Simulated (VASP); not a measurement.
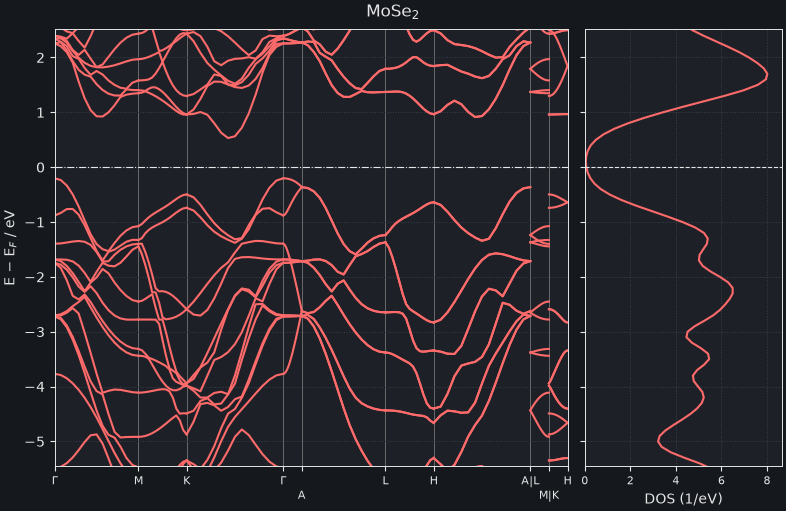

Band structure and density of states. Energies are counted from the Fermi level. The DOS curve is built from the levels of the k mesh with Gaussians 0.55 eV wide, which also blur the band edges; ripples of that width can come from the mesh.

Q: Which Bravais lattice do the labels of the path belong to?

A: A hexagonal (primitive) lattice: the path Γ–M–K–Γ–A–L–H–A|L–M|K–H runs through the special points of its Brillouin zone.

System: MoSe2, space group P6_3/mmc, 6 atoms in the cell; a = 3.278 Å, c = 12.730 Å (hexagonal axes).

Level of theory: PBE, VASP PAW PBE potentials, release 64 (Mo_sv, Se), no spin polarisation, no spin-orbit coupling, 12×12×4 k mesh, 450 eV cutoff, Gaussian smearing of 0.02 eV; code VASP 6.6.1.

Q: Read off the fundamental gap and say whether it is direct.

A: The bands leave a gap. The gap along this path is 0.73 eV and indirect, from the valence-band top at Γ to the conduction-band bottom between K and Γ; the smallest direct gap is 1.46 eV, at K.

Q: How many bands meet at the valence-band top?

A: The top valence level at Γ is a single band, not degenerate (spin aside).

Q: How much do the top valence band and the lowest conduction band disperse along the path?

A: The top valence band spans 1.4 eV and the lowest conduction band 1.7 eV.

Q: What are the direct gaps at K, Γ and M?

A: The direct gaps are 1.46 eV at K, 2.46 eV at Γ and 2.42 eV at M.

Spin-orbit coupling is left out, which matters for Mo and Se. LDA, GGA and most meta-GGA functionals understate gaps. The cell is at 4 GPa in this functional. The cell was derived from a database entry in an earlier step, so it needn't be the measured one.

Time and hardware: the PBE band structure behind this (6 atoms in its input) took 2.3 min on 4 MPI ranks of Intel Xeon Platinum 8259CL (Skylake/Cascade Lake). Launch command: `mpirun -np 4 vasp_std > vasp.out`. The host was shared with other jobs.
